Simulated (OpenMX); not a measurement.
## CsI: 7 runs along one coordinate

System: CsI (2 atoms in the cell).
Method: Kohn-Sham DFT of a periodic cell, PBE, OpenMX 2013 PBE set, no spin polarisation (OpenMX 3.8.5).

The 7 runs differ only in the geometry, by an even scaling of the cell at fixed fractional positions. The structure derives from a Materials Project entry.

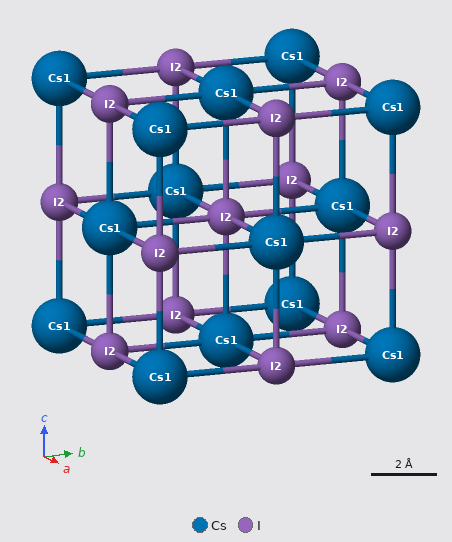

Figure 1. The structure of run 4 (ball-and-stick view of the cell 4 times as large as that of the calculation, set on its symmetry axes, seen slightly off an axis; atoms are numbered from 1 in the order of the input).

### Input of run 4
```
System.CurrrentDirectory             ./
System.Name                          CsI
DATA.PATH                            ./DFT_DATA13
level.of.stdout                      1
level.of.fileout                     0
Species.Number                       2
<Definition.of.Atomic.Species
  Cs  Cs12.0-s3p2d2          Cs_PBE13
  I   I7.0-s3p2d2f1          I_PBE13
Definition.of.Atomic.Species>

Atoms.Number                         2
Atoms.SpeciesAndCoordinates.Unit     FRAC
<Atoms.SpeciesAndCoordinates
    1  Cs    0.0000000000    0.0000000000    0.0000000000   4.500  4.500
    2  I     0.5000000000    0.5000000000    0.5000000000   3.500  3.500
Atoms.SpeciesAndCoordinates>

Atoms.UnitVectors.Unit               Ang
<Atoms.UnitVectors
     0.0000000000    3.9050812520    3.9050812520
     3.9050812520    0.0000000000    3.9050812520
     3.9050812520    3.9050812520    0.0000000000
Atoms.UnitVectors>

scf.XcType                           GGA-PBE
scf.SpinPolarization                 off
scf.ElectronicTemperature            580.226
scf.energycutoff                     260.0
scf.maxIter                          100
scf.EigenvalueSolver                 band
scf.Kgrid                            7 7 7
scf.Mixing.Type                      rmm-diisk
scf.Init.Mixing.Weight               0.05
scf.Min.Mixing.Weight                0.001
scf.Max.Mixing.Weight                0.3
scf.Mixing.History                   25
scf.Mixing.StartPulay                8
scf.criterion                        1.0e-8
scf.stress.tensor                    on
MD.Type                              nomd
```

Command:
```bash
openmx CsI.dat -nt 1 > CsI.std
```

Run 6 has the same physical settings and fractional positions; its lattice vectors (Å) are:
```
   0.000000    3.956470    3.956470
   3.956470    0.000000    3.956470
   3.956470    3.956470    0.000000
```

### Results, with one run withheld

| run | volume per atom (Å³) | free energy per atom, from the lowest run given (meV) | gap on the mesh (eV) |
| --- | --- | --- | --- |
| 1 | 55.978 | 15.07 | 4.16 |
| 2 | 57.169 | 8.70 | 4.11 |
| 3 | 58.360 | 4.25 | 4.07 |
| 4 | 59.551 | 1.41 | 4.03 |
| 5 | 60.742 | 0.00 | 3.99 |
| 6 | 61.933 | ? | ? |
| 7 | 63.124 | 1.03 | 3.91 |

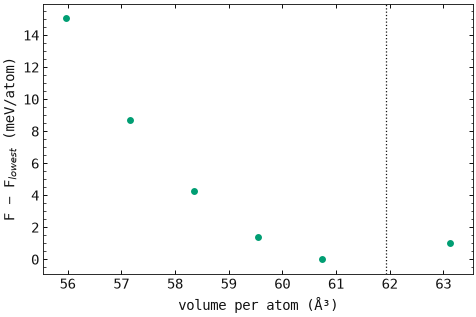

Figure 2. Free energy per atom of the runs given; the dotted line marks run 6.

Fit the runs given and predict run 6.

A cubic polynomial in V^(−2/3) (the Birch–Murnaghan form), fitted to the 6 runs given, misses them by at most 0.02 meV per atom. With x = V^(−2/3) − 0.06593 Å⁻², it reads F = 2.3533 + 3028.5 x + 9.1864e+05 x² + 7.0463e+06 x³ (meV per atom). At run 6 it gives −0.06 meV per atom, and the run itself gives 0.02. The fit has its minimum at 61.404 Å³ per atom, where V d²F/dV² gives 8.45 GPa: the bulk modulus at this level, since symmetry fixes the shape and the positions. The gap on the mesh goes, without turning, from 4.16 eV in run 1 to 3.91 eV in run 7; run 6 has 3.95 eV. These are gaps of this functional on this mesh, which can miss the band edges; they aren't the measured gap.

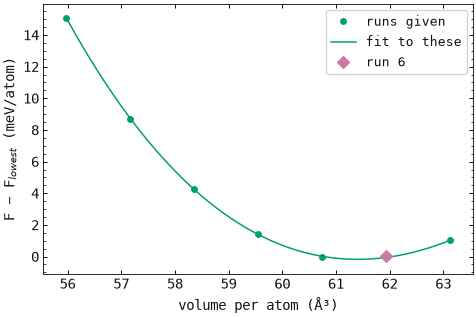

Figure 3. The fit and the withheld run.

### Some lines of the output (run 6)
```
[...]
  Cell_Volume =    835.891802059023 (Bohr^3)
        Total energy (Hartree) at MD = 1
   kloop=0
   kloop=1
   kloop=171
```

Notes: With a small basis of atomic orbitals these values can differ much from converged plane-wave results.

Time and hardware: 7 timed runs behind this (PBE single point; inputs of 2 atoms) took 76 to 89 s of wall time each (median 82 s), on one thread of Arm Neoverse V2. The hosts were shared with other jobs.
